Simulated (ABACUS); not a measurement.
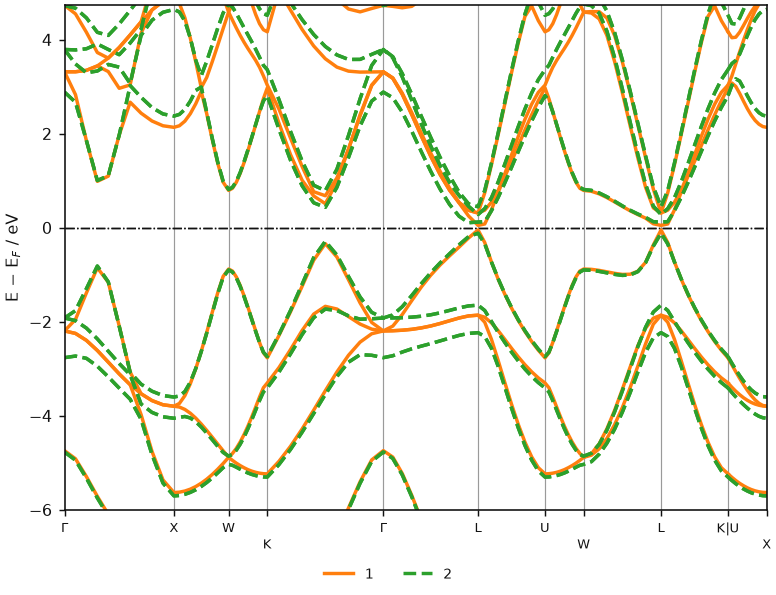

Band structures of rocksalt SnTe, space group Fm-3m, 2 atoms in the primitive cell (cubic a = 6.302 Å), by two methods on the same cell. Each is counted from its own Fermi level.

Question: Which curve is which? The methods: PBE+SOC (ABACUS LCAO), PBE (ABACUS).

Answer: 1 is PBE (ABACUS); 2 is PBE+SOC (ABACUS LCAO). PBE (ABACUS) gives a gap of 0.10 eV along the path and PBE+SOC (ABACUS LCAO) gives a gap of 0.22 eV along the path. Spin-orbit coupling splits levels that are degenerate without it.

Settings. PBE (ABACUS): SPMS ONCV 1.0 PBE, no spin polarisation, no spin-orbit coupling, 1129 eV cutoff, Fermi-Dirac smearing of 0.05 eV (ABACUS). PBE+SOC (ABACUS LCAO): PseudoDojo NC FR 0.4 PBE standard, DZP LCAO (the cutoffs set its grid) basis, spin-orbit coupling, no magnetisation, Fermi-Dirac smearing of 0.05 eV (ABACUS).

The two runs differ in basis as well. The density is read from an earlier self-consistent run, whose mesh may be coarse. LDA, GGA and most meta-GGA functionals understate gaps. PBE+SOC (ABACUS LCAO): the atomic orbitals were generated for these runs and aren't a published set. PBE+SOC (ABACUS LCAO): the basis of atomic orbitals isn't converged, which shifts gaps and empty levels.

Time and hardware: of two timed runs behind this (inputs of 2 atoms), the shorter needed 1.9 s of wall time and the longer 16 s, on 4 MPI ranks of Intel Xeon Platinum 8488C (Sapphire Rapids). Launch command: `OMP_NUM_THREADS=1 mpirun -np 4 abacus > log`. The hosts were shared, so the times are rough.
